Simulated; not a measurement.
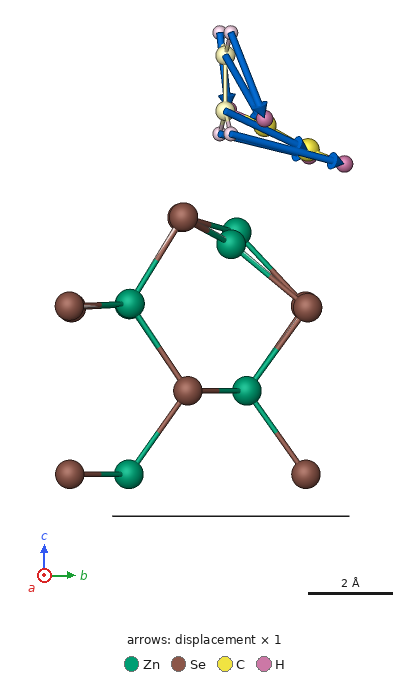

This is a constrained relaxation of a slab of composition Zn₄H₂CSe₄ (cut from the F-43m phase). The starting structure is drawn faded, the final one solid; blue arrows show the displacements, at their true length.

Style: ball-and-stick. Shown: the cell of the calculation, outlined in the plane, without the vacuum (origin shifted), along the a axis.

Case: 1 C2H4 a cell, upright, over a bridge Zn-Zn site. The slab is the (1 1 0) face of ZnSe with C2H4 on it. 8 atoms are held fixed.

All numbers below come from DFT PBE+D3(BJ), scalar-relativistic, plane waves, PAW. Set-up: plane-wave cutoff 420 eV; k-point mesh 2 × 3 × 1; occupations gaussian; smearing width 0.05 eV; no spin polarisation; dipole correction; atoms relaxed in a fixed cell; force threshold 0.04 eV/Å; at most 100 steps.

Q: What happened in the run?

A: An H atom moves most: 3.32 Å at 77° to the normal (−c side). Largest moves by element: H 3.32 Å, C 2.59 Å, Zn 0.28 Å, Se 0.05 Å. The cell stays as it was. Near-neighbour distances that change, for instance: Se–Zn 2.394 → 2.422 Å, Se–Zn 2.516 → 2.498 Å, Se–Zn 2.394 → 2.380 Å, Se–Zn 2.455 → 2.441 Å. Among the angles between lasting bonds that change: Zn–Se–Zn 94.9° → 102.3°, Zn–Se–Zn 91.2° → 98.0°, Se–Zn–Se 122.6° → 117.6°. Over 27 geometry steps the energy falls by 0.788 eV per cell of the calculation. Largest force component: 1.2 eV/Å at the start, 0.025 eV/Å at the end. The run took 14 min on 4 threads of Arm Neoverse V2, with other jobs on the host, peak memory 2.7 GiB.

Limits of the set-up: the periodic images lie only 5.7 Å apart, so the values are limited by the cell's size.
